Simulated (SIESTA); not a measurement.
**TiNi: 7 runs along one coordinate**

System: TiNi (P4/mmm, 2 atoms in the cell).
Method: Kohn-Sham DFT of a periodic cell, PBEsol, PseudoDojo 0.4 standard, converted to PSML, spin-polarised (SIESTA 5.4.2).

The 7 runs differ only in the geometry, by an even scaling of the cell at fixed fractional positions. The structure derives from a Materials Project entry.

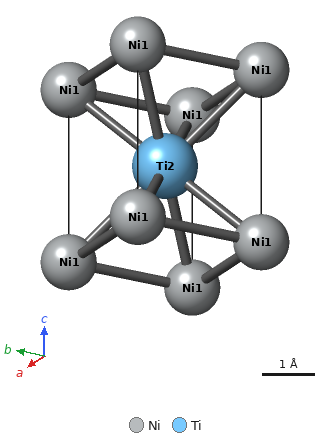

Figure 1. The structure of run 4 (ball-and-stick view of the cell of the calculation, seen at an oblique angle; atoms are numbered from 1 in the order of the input). An atom can appear more than once, as a periodic image.

### Input of run 4
```
SystemName                      TiNi
SystemLabel                     TiNi
NumberOfSpecies                 2
NumberOfAtoms                   2
%block ChemicalSpeciesLabel
  1  28 Ni
  2  22 Ti
%endblock ChemicalSpeciesLabel

LatticeConstant                 1.0 Ang
%block LatticeVectors
     2.7358030000     0.0000000000     0.0000000000
     0.0000000000     2.7358030000     0.0000000000
     0.0000000000     0.0000000000     3.5814100000
%endblock LatticeVectors
AtomicCoordinatesFormat         Fractional
%block AtomicCoordinatesAndAtomicSpecies
     0.0000000000     0.0000000000     0.0000000000  1  Ni
     0.5000000000     0.5000000000     0.5000000000  2  Ti
%endblock AtomicCoordinatesAndAtomicSpecies

%block kgrid.MonkhorstPack
    8   0   0  0.0
    0   8   0  0.0
    0   0   6  0.0
%endblock kgrid.MonkhorstPack
XC.Functional                   GGA
XC.Authors                      PBEsol
PAO.BasisSize                   DZP
PAO.EnergyShift                 0.003 Ry
Mesh.Cutoff                     800 Ry
Spin                            polarized
%block DM.InitSpin
    1   1.000
    2   1.000
%endblock DM.InitSpin
OccupationFunction              FD
ElectronicTemperature           0.05 eV
MaxSCFIterations                200
SCF.MustConverge                false
SCF.Mixer.Method                Pulay
SCF.Mixer.Weight                0.1
SCF.Mixer.History               10
SCF.DM.Tolerance                5.0e-05
SCF.H.Tolerance                 1.0e-03 eV
WriteForces                     true
Charge.Mulliken                 end
%block PAO.Basis
  Ni 5
  n=3 0 2
    2.437 0.000
  n=4 0 2
    7.067 0.000
  n=3 1 2
    2.721 0.000
  n=4 1 1
    7.067
  n=3 2 2
    4.466 0.000
  Ti 5
  n=3 0 2
    3.151 0.000
  n=4 0 2
    8.703 0.000
  n=3 1 2
    3.568 0.000
  n=4 1 1
    8.703
  n=3 2 2
    6.267 0.000
%endblock PAO.Basis
```

Command:
```bash
siesta < TiNi.fdf > TiNi.out 2>&1
```

Run 5 differs from it as follows:
```diff
-     2.7358030000     0.0000000000     0.0000000000
-     0.0000000000     2.7358030000     0.0000000000
-     0.0000000000     0.0000000000     3.5814100000
+     2.7539214287     0.0000000000     0.0000000000
+     0.0000000000     2.7539214287     0.0000000000
+     0.0000000000     0.0000000000     3.6051286382
```

### Results, with one run withheld

| run | volume per atom (Å³) | free energy per atom, from the lowest run given (meV) | pressure (GPa) |
| --- | --- | --- | --- |
| 1 | 12.599 | 2.17 | 3.27 |
| 2 | 12.867 | 0.00 | −0.63 |
| 3 | 13.135 | 4.22 | −4.33 |
| 4 | 13.403 | 14.22 | −7.51 |
| 5 | 13.671 | ? | ? |
| 6 | 13.939 | 48.44 | −12.78 |
| 7 | 14.207 | 71.86 | −15.18 |

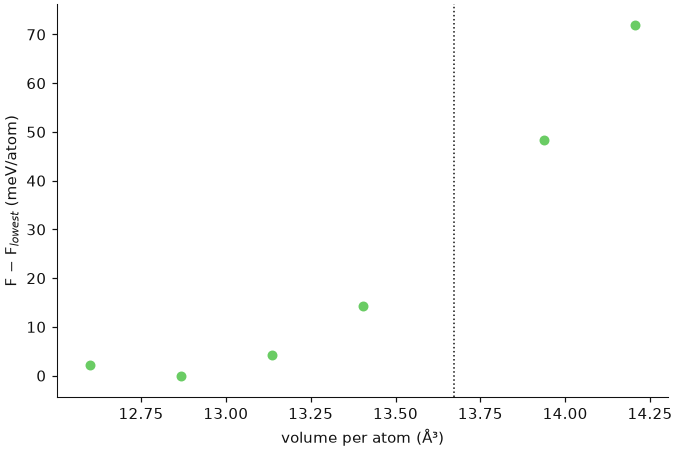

Figure 2. Free energy per atom of the runs given; the dotted line marks run 5.

Estimate the energy of run 5 from the others.

A cubic polynomial in V^(−2/3) (the Birch–Murnaghan form), fitted to the 6 runs given, misses them by at most 0.06 meV per atom. With x = V^(−2/3) − 0.17780 Å⁻², it reads F = 11.286 − 4740.7 x + 4.8901e+05 x² + 9.9218e+05 x³ (meV per atom). At run 5 it gives 29.09 meV per atom, and the run itself gives 29.11. The slope of the fit gives a pressure −dF/dV of −10.31 GPa there, and the run prints −10.27 GPa. The fit has its minimum at 12.818 Å³ per atom, where V d²F/dV² gives 186 GPa. Cell shape and fractional positions are held, so this is the stiffness under even scaling; the relaxed bulk modulus wasn't computed.

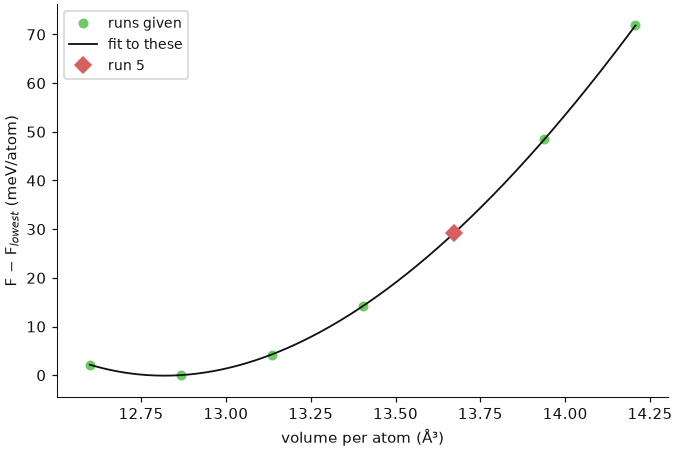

Figure 3. The fit and the withheld run.

### Some lines of the output (run 5)
```
[...]
outcell: Cell volume (Ang**3)        :     27.3416
stepf: Fermi-Dirac step function
siesta: Etot    =     -6158.993421
siesta: FreeEng =     -6159.013323
        iscf     Eharris(eV)        E_KS(eV)     FreeEng(eV)     dDmax    Ef(eV) dHmax(eV)
siesta: E_KS(eV) =            -6175.6845
siesta: E_KS - E_eggbox =     -6175.6845
siesta: Etot    =     -6175.684468
siesta: FreeEng =     -6175.706107
siesta:         Fermi =      -6.472573
siesta: Cell volume =         27.341596 Ang**3
    Orbital volume contribution        =           2.247030 eV
```

Notes: Points of doubt noted for this run: mulliken charges mean little with such far-reaching orbitals. With a small basis of atomic orbitals these values can differ much from converged plane-wave results.

Time and hardware: 7 timed runs behind this (PBEsol single point; inputs of 2 atoms) needed 3 to 3.6 min of wall time each (median 3.1 min), on one thread of Arm Neoverse V2. Launch command of the longest: `siesta TiNi.fdf > TiNi.out 2>&1`. The hosts were shared, so the times are rough.
